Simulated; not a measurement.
The structure in question:

```yaml
crystal:
  lattice:
    - [4.34727, 0.00000, 0.00000]
    - [0.00000, 4.34727, 0.00000]
    - [0.00000, 0.00000, 4.34727]
  atoms:
    - { symbol: K, position: [0.50000, 0.50000, 0.50000] }
    - { symbol: Ca, position: [0.00000, 0.00000, 0.00000] }
    - { symbol: F, position: [0.00000, 0.50000, 0.00000] }
    - { symbol: F, position: [0.00000, 0.00000, 0.50000] }
    - { symbol: F, position: [0.50000, 0.00000, 0.00000] }
```

**What does this file describe?**

Its composition is KCaF3. The lattice is primitive cubic and the space group Pm-3m (No. 221). This arrangement goes by the name cubic perovskite. In the cell are 1 K, 1 Ca, 3 F, which makes 1 formula unit. K is coordinated by twelve F in a cuboctahedral arrangement at 3.07 Å. The neighbours of Ca are six F in an octahedral arrangement at 2.17 Å. F bonds to four K and two Ca in a distorted octahedral arrangement (3.07 Å to K, 2.17 Å to Ca). The bonds build a three-dimensional framework.

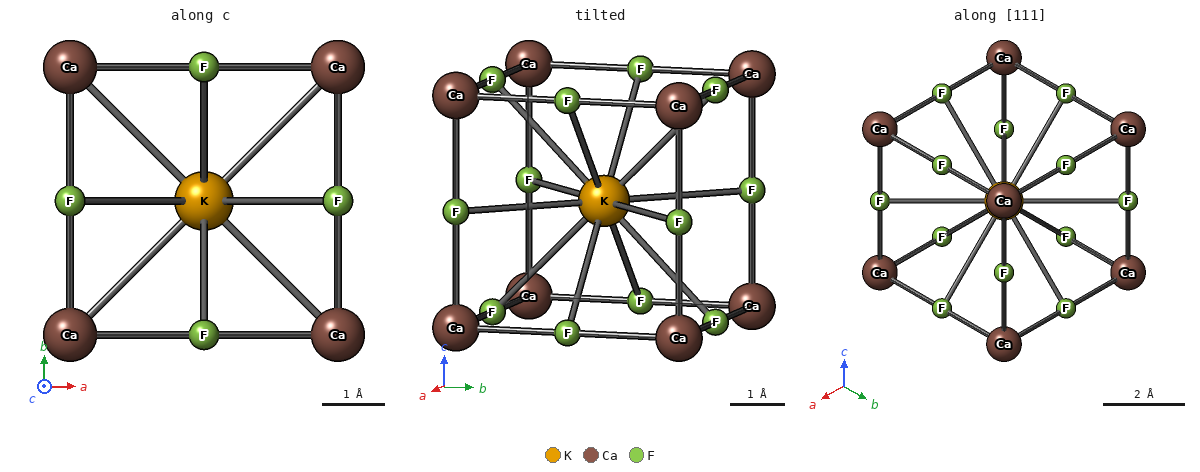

Ball-and-stick representation of a periodic structure, projected along the c axis, slightly off an axis and along [111]. The box is the conventional unit cell; atoms on or close to its faces, edges and corners are drawn wherever they repeat. Colours: potassium orange, calcium brown, fluorine green.

It derives from a structure listed in the Materials Project. The cell was then strained or its atoms displaced on purpose. It was run through an electronic-structure code as a DFT input.

Cost: the LDA single point behind this (5 atoms in its input) needed 1.8 s of wall time on one thread (processor not recorded). The program was a development build.
